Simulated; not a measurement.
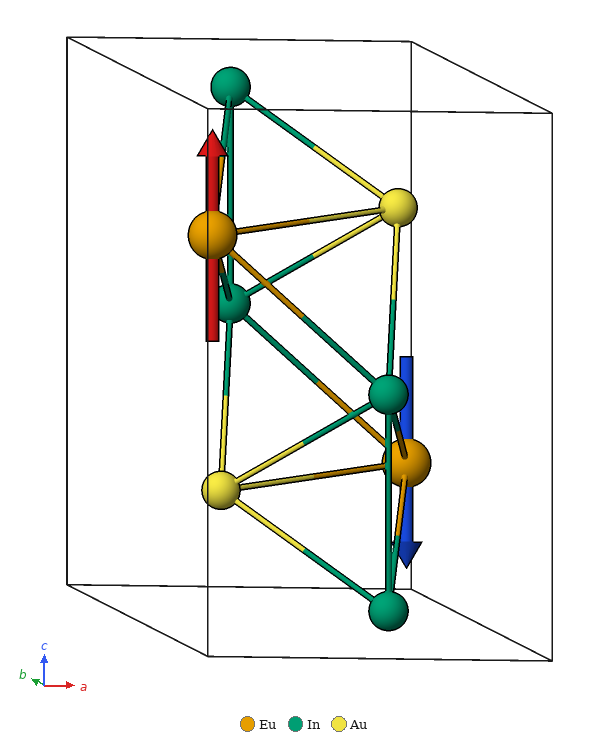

A ball-and-stick rendering, viewed slightly off an axis. Thin lines show the cell (the run's own, in a reduced setting), with boundary atoms drawn in all their periodic places. Arrows are the site magnetic moments above 0.25 μB; longer means larger, and red and blue are up and down (without spin-orbit coupling the axis itself is arbitrary).

This is one of several states within 2 meV/atom of each other for EuIn$_{2}$Au. Calculation details: DFT, PAW plane waves, PBE; E_cut = 420 eV, k-points about 0.29 Å⁻¹ apart, Methfessel-Paxton smearing of 0.028 eV, collinear spins.

### What is the magnetic arrangement?

Antiferromagnetic (within this cell). Site moments: 1 Eu +6.8 μB and 1 Eu −6.8 μB. The net spin moment of the whole cell is 0.0 μB.

Origin: a structure as deposited in the Crystallography Open Database, scaled to 103.7 % of the listed volume; unrelaxed. The program was used for an electronic-structure calculation on it.

Timing: the run behind this (8 atoms in its input) needed 3.8 min (wall time) on one thread (processor not recorded). The program was a development build.
